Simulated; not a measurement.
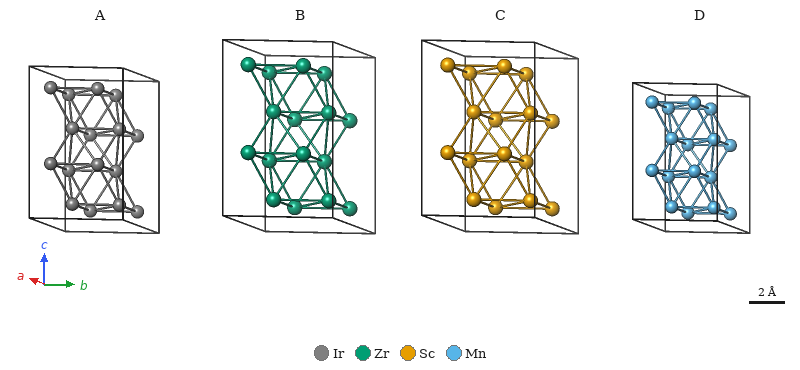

One structure type (space group P6_3/mmc for the parent) with different elements on its sites, each relaxed in cell and atoms to zero pressure (within 0.1 GPa). Style: ball-and-stick. Shown: the cell of the calculation, repeated to show the pattern, from a free direction.

These are results of an electronic-structure code, DFT PBEsol, scalar-relativistic, plane waves, PAW, not measurements. (plane-wave cutoff 420 eV; occupations gaussian; smearing width 0.1 eV; no spin polarisation) The k-mesh is chosen for each cell (18×18×10, 18×18×8, 12×12×8).

Question: Give the formulas, and rank the crystals by volume per atom, smallest first.

Answer: D = Mn (10.3 Å³), A = Ir (14.1 Å³), B = Zr (22.5 Å³), C = Sc (23.6 Å³).

Timing: 4 of the runs behind this (PBEsol cell relaxation; inputs of 2 atoms) needed 12 to 28 s of wall time each, on one thread of Arm Neoverse V1 or Arm Neoverse V2. The hosts were shared, so the times are rough. The program was a development build.
